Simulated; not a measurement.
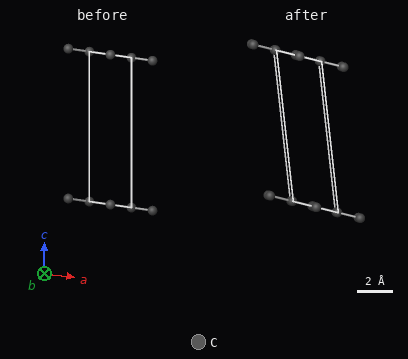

The structure of crystalline C (set up in P6/mmm) before (left) and after (right) a relaxation, at one scale.

A ball-and-stick model of the cell of the calculation, seen along the b axis.

All numbers below come from an electronic-structure code, DFT LDA, scalar-relativistic, plane waves, PAW. Settings: plane-wave cutoff 420 eV; k-point mesh 14 × 14 × 14; occupations gaussian; smearing width 0.15 eV; no spin polarisation.

**What changed between the two?**

The largest moves relative to the cell, 0.017 Å, are those of C atoms. Cell: a 2.445 → 2.669 Å (+9.2 %), b 4.234 → 3.972 Å (−6.2 %), c 8.869 → 8.933 Å (+0.7 %), α 103.8° → 101.0°, β 97.9° → 109.3°, γ 90.0° → 94.8°. Volume −1.9 %. Some distances before and after: C–C 1.411 → 1.518 Å, C–C 1.411 → 1.357 Å, C–C 1.411 → 1.431 Å. Bond angles that change, for instance: C–C–C 120.0° → 129.6°, C–C–C 120.0° → 110.9°. The space group (tolerance 0.01 Å) goes from P6/mmm (No. 191) to P-1 (No. 2).

Limits of the set-up: without a dispersion correction the spacing of layers or molecules that only dispersion holds together is unreliable.
